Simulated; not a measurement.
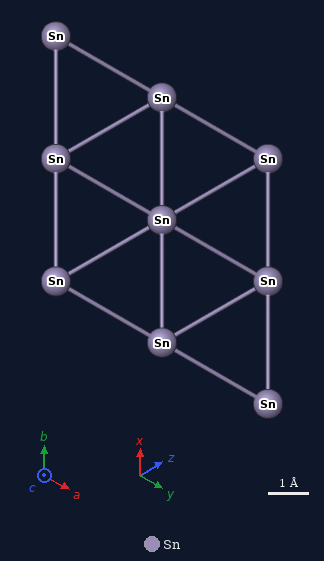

Solid Sn (Im-3m): the ratio of the cell's length along z to its lengths across, counted as 1 for the reference, is changed at fixed volume (a tetragonal or Bain path), with the atoms kept at their fractional coordinates. x, y and z are the Cartesian axes of the input. The picture shows the reference cell. Style: ball-and-stick. Shown: the cell of the calculation, repeated 2 × 2 × 3 with one cell outlined, along the c axis.

All numbers below come from DFT r2SCAN, scalar-relativistic, plane waves, PAW. (plane-wave cutoff 500 eV; k-point mesh 20 × 20 × 20; occupations gaussian; smearing width 0.15 eV; no spin polarisation). Energies (free energies at the smearing named) are counted from the cell as listed in its source, which wasn't relaxed.

```
CELL_PARAMETERS angstrom
-1.89465 1.89465 1.89465
1.89465 -1.89465 1.89465
1.89465 1.89465 -1.89465
ATOMIC_POSITIONS crystal
Sn 0.00000 0.00000 0.00000
```

What energies does the calculation give (the relative ratio: 0.650, 0.707, 0.780, 0.850, 0.920, 0.960, 1.000, 1.050, 1.100, 1.200, 1.300, 1.414, 1.500)?

```csv
axial ratio over its reference value,energy change (meV/atom)
0.650,137.1
0.707,35.8
0.780,−11.1
0.850,−16.3
0.920,−8.7
0.960,−2.2
1.000,0.0
1.050,−1.2
1.100,−4.6
1.200,−5.5
1.300,−4.7
1.414,−1.0
1.500,−3.0
```

The lowest computed point lies at the relative ratio 0.85 (−16.3 meV/atom). Further local minima among the points: 1.20 (−5.5 meV/atom). A local maximum lies at 1.00 (0.0 meV/atom). The unrelaxed reference is under a pressure of −0.7 GPa. The distortion takes the space group from Im-3m to I4/mmm. At the relative ratio 1.50 the cell of the drawing goes a 3.282 → 3.412 Å, b 3.282 → 3.412 Å, c 3.282 → 3.412 Å, α 109.5° → 122.0°, β 109.5° → 122.0°, γ 109.5° → 86.6°.

As a plot:

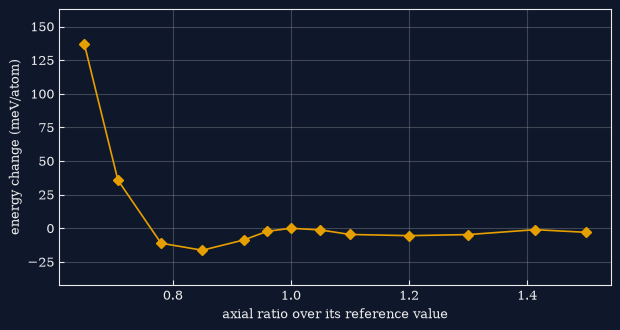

Time and hardware: 12 of the runs behind this (r2SCAN single point) took 38 to 59 s of wall time each (median 44 s), on one thread of Intel Xeon at 2.5 GHz (Skylake/Cascade Lake). Launch command: `dft run input.yaml --threads 1 --pin off --max-ram 2560MiB --backend cpu --events-out ev --progress --plain --runs-dir out`. The hosts were shared, and the program was a development build.
